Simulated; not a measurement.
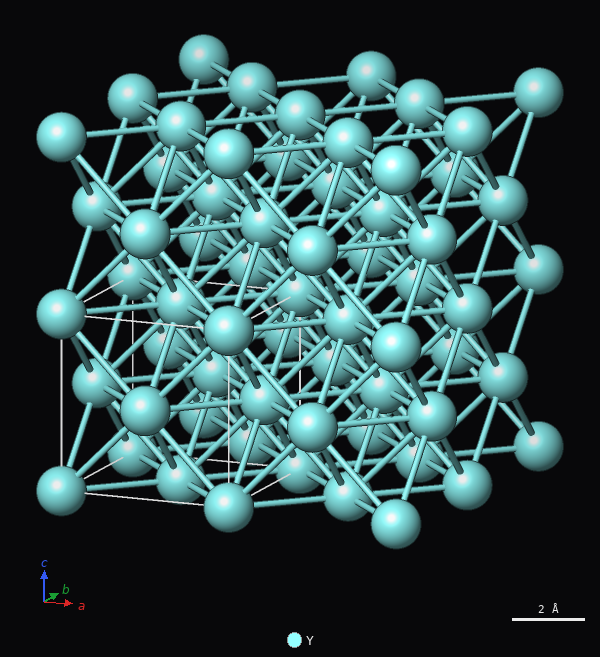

The starting point is a crystal of Y (set up in Fm-3m). The picture is a ball-and-stick view of the conventional cell (4 times the calculation's cell), repeated 2 × 2 × 2 with one cell outlined, seen slightly off an axis. Lengths and directions refer to the drawn axes.

Computed with an electronic-structure code, DFT r2SCAN, scalar-relativistic, plane waves, PAW. (plane-wave cutoff 500 eV; k-point mesh 14 × 14 × 14; occupations gaussian; smearing width 0.1 eV; no spin polarisation)

The variant: All lengths are scaled by −2.0 % (volume −6.0 %), the atoms keeping their fractional coordinates. No relaxation follows.

What does the calculation give for the changed structure?

Answer. It costs 15.5 meV per atom. The pressure goes from 0.0 to 2.6 GPa. All forces vanish by symmetry. Both are metals. Near-neighbour distances before and after: Y–Y 3.607 → 3.533 Å. The space group stays Fm-3m (No. 225).

Drawn alike, the variant:

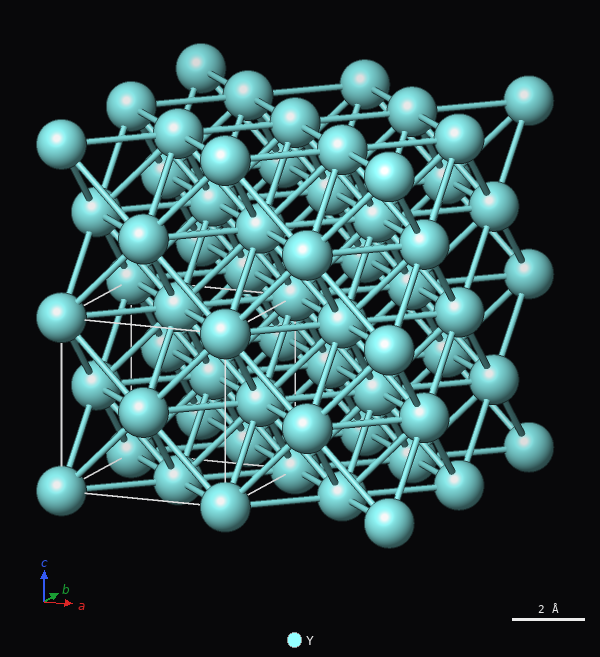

Wall-clock times: r2SCAN single point, 4.7 s; r2SCAN cell relaxation, 20 s. They ran on one thread of Arm Neoverse V1. Each time covers all that its run computed. The hosts were shared, so the times are rough. The program was a development build.
